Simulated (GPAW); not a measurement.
System: Al₂Cu (space group P4/mmm).

Method: PAW DFT in plane waves, on a grid or in atomic orbitals, no spin polarisation; energies at scaled volumes of the given cell, shape and fractions fixed, counted from the fit's minimum, third-order Birch-Murnaghan fit (GPAW 26.7.0). All runs: no spin polarisation.

k mesh 7×7×9; occupations Fermi–Dirac; smearing width 0.05 eV; wave cutoff 600 eV.

Settings that differ: PBEsol: potentials PAW-data-sets-made-by gpaw-setup-for-the-functional; LDA: potentials GPAW-PAW-data-sets-(gpaw-data-1.2.1).

Predict the pressure against volume, with one curve for each functional. The cases: PBEsol; LDA.

The fitted equilibrium volumes, smallest first, are LDA 15.436, PBEsol 15.934 Å³/atom. The fitted bulk moduli, smallest first, are PBEsol 96.9, LDA 103.5 GPa. For PBEsol, the pressure falls from 4.54 GPa at volume 15.27 Å³/atom to −6.30 GPa at 17.22 Å³/atom, and changes sign near 15.93 Å³/atom. For LDA, the pressure falls from 1.10 GPa at volume 15.27 Å³/atom to −8.77 GPa at 17.22 Å³/atom, and changes sign near 15.43 Å³/atom.

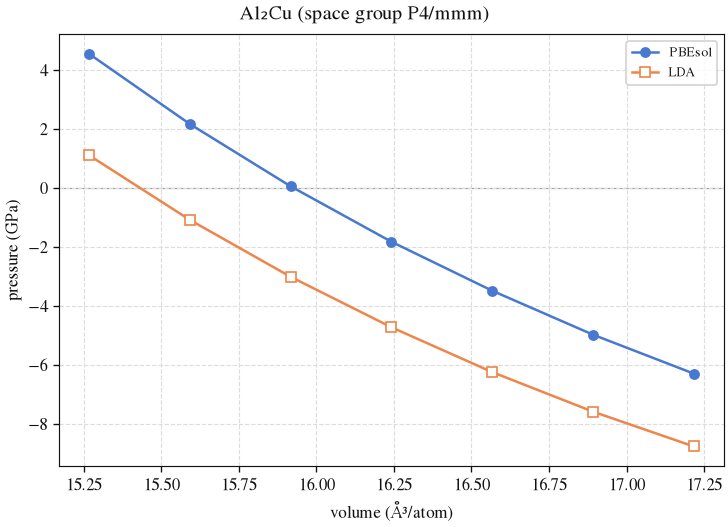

Caveats: the atomic fractions, and in a volume scan the shape, are frozen while scaling, which makes layered, chain and framework solids too stiff.

Wall time of the runs with 3 atoms in the input: PBEsol equation of state, 4.3 min on one thread of Arm Neoverse V1; LDA equation of state, 4.5 min on one thread of Intel Xeon Platinum 8259CL (Skylake/Cascade Lake). This isn't a like-for-like benchmark. The hosts were shared with other jobs.
